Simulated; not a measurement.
Here is a crystal structure:

```xyz
6
Lattice="2.5037 0.0000 0.0000 -1.2518 2.1682 0.0000 0.0000 0.0000 24.5756" Properties=species:S:1:pos:R:3 pbc="T T T"
Cu    0.0000    0.0000    9.1855
Cu    1.2518    0.7227    7.1174
Cu    0.0000    1.4455   11.2554
Cu    0.0000    0.0000   15.3901
Cu    1.2518    0.7227   13.3202
Cu    0.0000    1.4455   17.4581
```

> Give a crystallographic description of this input.

The element is copper. The cell holds six atoms. Cu takes three kinds of site: 2c with twelve Cu in a cuboctahedral arrangement at 2.50 to 2.52 Å; 2d with nine Cu at 2.50 to 2.52 Å; 2d with twelve Cu in a cuboctahedral arrangement at 2.50 to 2.52 Å. The contacts within bonding distance build Cu layers parallel to (001).

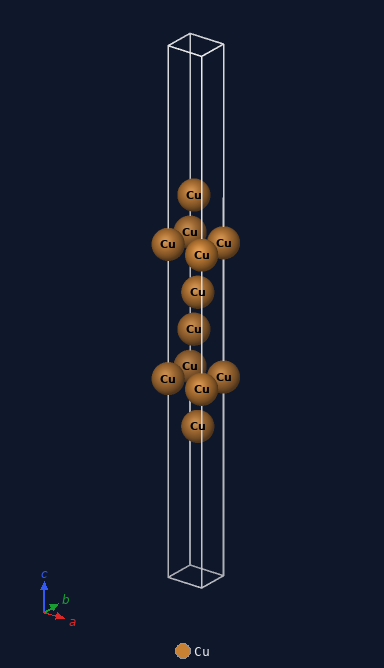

The crystal in a spheres-only representation, seen slightly off an axis. The simulation cell is outlined; an atom on or near a face, edge or corner is repeated at each equivalent position.

The structure comes from a structure listed in the Materials Project. Earlier steps of the study may have refined or changed the cell and positions. It went into a calculation with the program.

Run time: the PBE single point behind this (6 atoms in its input) took 8.8 s of wall time on one thread (processor not recorded). The program was a development build.
